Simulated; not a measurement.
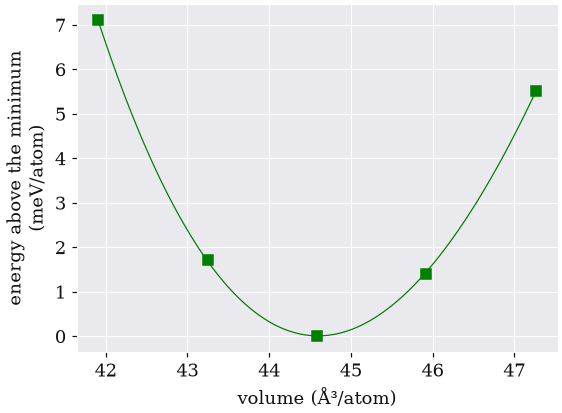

The plot gives the computed energy above the minimum against volume for KI, space group Fm-3m (No. 225).

The given structure:
```xyz
2
Lattice="0.0000 3.5460 3.5460 3.5460 0.0000 3.5460 3.5460 3.5460 0.0000" Properties=species:S:1:pos:R:3 pbc="T T T"
K     0.0000    0.0000    0.0000
I     3.5460    3.5460    3.5460
```

How it was computed, with an electronic-structure code: third-order Birch-Murnaghan fit to density functional energies at scaled volumes of the given relaxed cell, shape and atoms relaxed at each volume (as far as symmetry leaves them free); energies count from the fitted minimum; plane waves with PAW datasets, Γ-centred k mesh. Level: r2SCAN, no spin polarisation.

| setting | value |
| --- | --- |
| wave cutoff | 500 eV |
| k mesh | 6×6×6 |
| occupations | Gaussian |
| smearing width | 0.02 eV |

From this curve and the settings, what does the calculation give for the pressure and gap on the k mesh at the same points?

The pressure falls from 0.90 GPa at volume 41.911 Å³/atom to −0.62 GPa at 47.262 Å³/atom, and changes sign near 44.6 Å³/atom. The gap on the k mesh stays open and runs from 4.747 eV at volume 41.911 Å³/atom to 4.441 eV at 47.262 Å³/atom.

| volume (Å³/atom) | pressure (GPa) | gap on the k mesh (eV) |
| --- | --- | --- |
| 41.911 | 0.90 | 4.747 |
| 43.249 | 0.41 | 4.661 |
| 44.586 | 0.00 | 4.582 |
| 45.924 | −0.34 | 4.509 |
| 47.262 | −0.62 | 4.441 |

Wall-clock times with 2 atoms in the input, where recorded: r2SCAN single point (4 runs), 4.4 to 6.2 s each; r2SCAN cell relaxation, 18 s. They ran on one thread of Arm Neoverse V1. Launch command: `dft run input.yaml --threads 1 --pin off --max-ram 2560MiB --backend cpu --events-out ev --progress --plain --runs-dir out`. Each time covers all that its run computed. The hosts were shared with other jobs. The program was a development build.
